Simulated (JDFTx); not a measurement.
**NaF: single-point calculation at one volume of an equation of state**

- system: NaF (Fm-3m, 2 atoms in the cell)
- method: Kohn-Sham DFT of a periodic cell, RPBE, PseudoDojo-SR-PBE-0.5-standard, no spin polarisation (JDFTx 1.7.0 (patched build))

The structure derives from an entry of the Crystallography Open Database. It belongs to a series of runs on one base structure; here: volume scaled by 0.94.

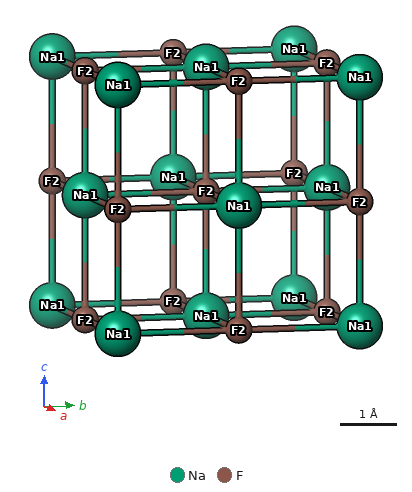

The structure as given in the input (ball-and-stick view of the cell 4 times as large as that of the calculation, set on its symmetry axes, seen slightly off an axis; atoms are numbered from 1 in the order of the input).

Key numbers:

```json
{"quantity": "outcome", "value": "converged"}
{"quantity": "space group (tolerance 0.01 Å)", "value": "Fm-3m (225)"}
{"quantity": "electrons treated", "value": "16"}
{"quantity": "free energy", "value": "−1902.3260 eV"}
{"quantity": "gap on the k-point mesh", "value": "7.04 eV"}
{"quantity": "pressure", "value": "9.52 GPa"}
{"quantity": "largest force (length of the vector)", "value": "under 0.001 eV/Å"}
{"quantity": "hardware", "value": "1 thread of Arm Neoverse V1, 24 GiB of memory available, shared host"}
{"quantity": "wall time", "value": "69 s"}
{"quantity": "peak memory", "value": "0.1 GiB"}
```

Remarks:

The cell is under a pressure of 9.5 GPa at this level, so it is not at its volume of zero pressure.

Input file:
```
lattice Face-Centered Cubic 8.5893334988
coords-type Lattice
ion Na     0.0000000000     0.0000000000     0.0000000000 1
ion F      0.5000000000     0.5000000000     0.5000000000 1

ion-species pseudo/Na.upf
ion-species pseudo/F.upf
elec-cutoff 44 352
elec-ex-corr gga-x-rpbe gga-c-pbe
kpoint-folding 10 10 10
elec-smearing Fermi 0.0018374661
elec-n-bands 14
electronic-SCF nIterations 100 energyDiffThreshold 1e-09
electronic-minimize nIterations 30 energyDiffThreshold 1e-7
forces-output-coords Cartesian

dump-name run.$VAR
dump End Ecomponents EigStats BandEigs Kpoints Forces Stress
```

Command:
```bash
jdftx -c 1 -i NaF.in -o NaF.out
```

What the program printed:
```
*************** JDFTx 1.7.0 (patched build) ***************

Input parsed successfully to the following command list (including defaults):
[... the input with its defaults ...]

---------- Setting up symmetries ----------

Found 48 point-group symmetries of the bravais lattice
Found 48 space-group symmetries with basis
Applied RMS atom displacement 0 bohrs to make symmetries exact.

---------- Initializing the Grid ----------
R =
[            0      4.29467      4.29467  ]
[      4.29467            0      4.29467  ]
[      4.29467      4.29467            0  ]
unit cell volume = 158.423
G =
[   -0.73151    0.73151    0.73151  ]
[    0.73151   -0.73151    0.73151  ]
[    0.73151    0.73151   -0.73151  ]
Minimum fftbox size, Smin = [  52  52  52  ]
Chosen fftbox size, S = [  54  54  54  ]

---------- Initializing tighter grid for wavefunction operations ----------
R =
[            0      4.29467      4.29467  ]
[      4.29467            0      4.29467  ]
[      4.29467      4.29467            0  ]
unit cell volume = 158.423
G =
[   -0.73151    0.73151    0.73151  ]
[    0.73151   -0.73151    0.73151  ]
[    0.73151    0.73151   -0.73151  ]
Minimum fftbox size, Smin = [  40  40  40  ]
Chosen fftbox size, S = [  40  40  40  ]

---------- Exchange Correlation functional ----------
Initialized LibXC exchange functional 'Hammer, Hansen, and Norskov'
Initialized LibXC correlation functional 'Perdew, Burke & Ernzerhof'

---------- Setting up pseudopotentials ----------
Width of ionic core gaussian charges (only for fluid interactions / plotting) set to 0

Reading pseudopotential file 'pseudo/Na.upf':
  'Na' pseudopotential, 'PBE' functional
  Generated using ONCVPSP code by D. R. Hamann
  9 valence electrons, 3 orbitals, 4 projectors, 1001 radial grid points, with lMax = 1
    2S    l: 0   occupation:  2.0   eigenvalue: -2.085640
    2P    l: 1   occupation:  6.0   eigenvalue: -1.053708
    3S    l: 0   occupation:  1.0   eigenvalue: -0.100838
  Core radius for overlap checks: 1.48 bohrs.

Reading pseudopotential file 'pseudo/F.upf':
  'F' pseudopotential, 'PBE' functional
  Generated using ONCVPSP code by D. R. Hamann
  7 valence electrons, 2 orbitals, 5 projectors, 832 radial grid points, with lMax = 2
    2S    l: 0   occupation:  2.0   eigenvalue: -1.098789
    2P    l: 1   occupation:  5.0   eigenvalue: -0.408344
  Core radius for overlap checks: 1.56 bohrs.

Initialized 2 species with 2 total atoms.

Folded 1 k-points by 10x10x10 to 1000 k-points.

---------- Setting up k-points, bands, fillings ----------
Reduced to 47 k-points under symmetry.
Computing the number of bands and number of electrons
Calculating initial fillings.
nElectrons:  16.000000   nBands: 14   nStates: 47

----- Setting up reduced wavefunction bases (one per k-point) -----
average nbasis = 2208.389 , ideal nbasis = 2208.470

---------- Setting up ewald sum ----------
Optimum gaussian width for ewald sums = 1.950563 bohr.
Real space sum over 1331 unit cells with max indices [  5  5  5  ]
Reciprocal space sum over 2197 terms with max indices [  6  6  6  ]

---------- Allocating electronic variables ----------
Initializing wave functions:  linear combination of atomic orbitals
Note: number of bands (14) exceeds available atomic orbitals (9)
Na pseudo-atom occupations:   s ( 2 1 )  p ( 6 )
F pseudo-atom occupations:   s ( 2 )  p ( 5 )
	FillingsUpdate:  mu: +0.300000000  nElectrons: 16.000000
LCAOMinimize: Iter:   0  F: -69.8427863677561902  |grad|_K:  4.572e-03  alpha:  1.000e+00
	FillingsUpdate:  mu: +0.277348592  nElectrons: 16.000000
LCAOMinimize: Iter:   1  F: -69.8918009177282045  |grad|_K:  1.080e-03  alpha:  3.748e-01  linmin: -2.632e-01  cgtest:  8.834e-01
LCAOMinimize: Encountered beta<0, resetting CG.
[... 7 lines of inner loops ...]
LCAOMinimize: Iter:   5  F: -69.8942007712512634  |grad|_K:  9.749e-08  alpha:  9.807e-01  linmin:  2.059e-04  cgtest:  1.480e-02
	FillingsUpdate:  mu: +0.270161910  nElectrons: 16.000000
LCAOMinimize: Iter:   6  F: -69.8942007712856821  |grad|_K:  2.403e-08  alpha:  7.908e-01  linmin:  5.713e-03  cgtest: -4.950e-02
LCAOMinimize: Converged (|Delta F|<1.000000e-06 for 2 iters).

-------- Electronic minimization -----------
Will mix electronic density at each iteration.
	FillingsUpdate:  mu: +0.270161910  nElectrons: 16.000000
	FillingsUpdate:  mu: +0.263871643  nElectrons: 16.000000
SCF: Cycle:  0   F: -69.905202102717595   dF: -1.100e-02   |Residual|: 8.307e-02   |deigs|: 3.557e-01
	FillingsUpdate:  mu: +0.100000000  nElectrons: 16.000000
SCF: Cycle:  1   F: -69.909135861439637   dF: -3.934e-03   |Residual|: 8.470e-03   |deigs|: 1.343e-02
	FillingsUpdate:  mu: +0.100000000  nElectrons: 16.000000
SCF: Cycle:  2   F: -69.909178657825635   dF: -4.280e-05   |Residual|: 4.836e-03   |deigs|: 2.236e-03
	FillingsUpdate:  mu: +0.100000000  nElectrons: 16.000000
SCF: Cycle:  3   F: -69.909188320520002   dF: -9.663e-06   |Residual|: 1.081e-03   |deigs|: 1.601e-03
	FillingsUpdate:  mu: +0.100000000  nElectrons: 16.000000
SCF: Cycle:  4   F: -69.909189610015204   dF: -1.289e-06   |Residual|: 4.892e-04   |deigs|: 5.369e-04
	FillingsUpdate:  mu: +0.100000000  nElectrons: 16.000000
SCF: Cycle:  5   F: -69.909189797872671   dF: -1.879e-07   |Residual|: 4.395e-05   |deigs|: 3.011e-04
	FillingsUpdate:  mu: +0.100000000  nElectrons: 16.000000
SCF: Cycle:  6   F: -69.909189809006932   dF: -1.113e-08   |Residual|: 1.717e-05   |deigs|: 2.389e-04
	FillingsUpdate:  mu: +0.100000000  nElectrons: 16.000000
SCF: Cycle:  7   F: -69.909189810044751   dF: -1.038e-09   |Residual|: 1.567e-05   |deigs|: 2.274e-04
	FillingsUpdate:  mu: +0.100000000  nElectrons: 16.000000
SCF: Cycle:  8   F: -69.909189810397237   dF: -3.525e-10   |Residual|: 1.732e-06   |deigs|: 7.471e-04
	FillingsUpdate:  mu: +0.100000000  nElectrons: 16.000000
SCF: Cycle:  9   F: -69.909189810425573   dF: -2.834e-11   |Residual|: 7.377e-07   |deigs|: 2.158e-04
SCF: Converged (|Delta E|<1.000000e-09 for 2 iters).

Setting wave functions to eigenvectors of Hamiltonian

# Stress tensor in Cartesian coordinates [Eh/a0^3]:
[ -0.000323633            0            0  ]
[            0 -0.000323633            0  ]
[            0            0 -0.000323633  ]

# Ionic positions in lattice coordinates:
ion Na   0.000000000000000   0.000000000000000   0.000000000000000 1
ion F   0.500000000000000   0.500000000000000   0.500000000000000 1

# Forces in Cartesian coordinates:
force Na  -0.000000000000000  -0.000000000000000  -0.000000000000000 1
force F   0.000000000000000  -0.000000000000000  -0.000000000000000 1

# Energy components:
   Eewald =      -42.6889009041283103
       EH =       22.3110677303483023
     Eloc =      -64.3844561867931446
      Enl =      -17.5281117418696120
      Exc =      -12.6129127414743873
 Exc_core =        0.6452956736656730
       KE =       44.3488283598263351
-------------------------------------
     Etot =      -69.9091898104251470
       TS =        0.0000000000004288
-------------------------------------
        F =      -69.9091898104255733

IonicMinimize: Iter:   0  F: -69.909189810425573  |grad|_K:        nan
IonicMinimize: None of the convergence criteria satisfied after 0 iterations.

#--- Lowdin population analysis ---
# oxidation-state Na +0.799
# oxidation-state F -0.759

Dumping 'run.eigStats' ...
	eMin: -1.670621 at state 0 ( [ +0.000000 +0.000000 +0.000000 ] spin 0 )
	HOMO: +0.057929 at state 0 ( [ +0.000000 +0.000000 +0.000000 ] spin 0 )
	mu  : +0.100000
	LUMO: +0.316576 at state 0 ( [ +0.000000 +0.000000 +0.000000 ] spin 0 )
	eMax: +1.067381 at state 24 ( [ +0.000000 +0.300000 +0.500000 ] spin 0 )
	HOMO-LUMO gap: +0.258647
	Optical gap  : +0.258647 at state 0 ( [ +0.000000 +0.000000 +0.000000 ] spin 0 )
Done!
```
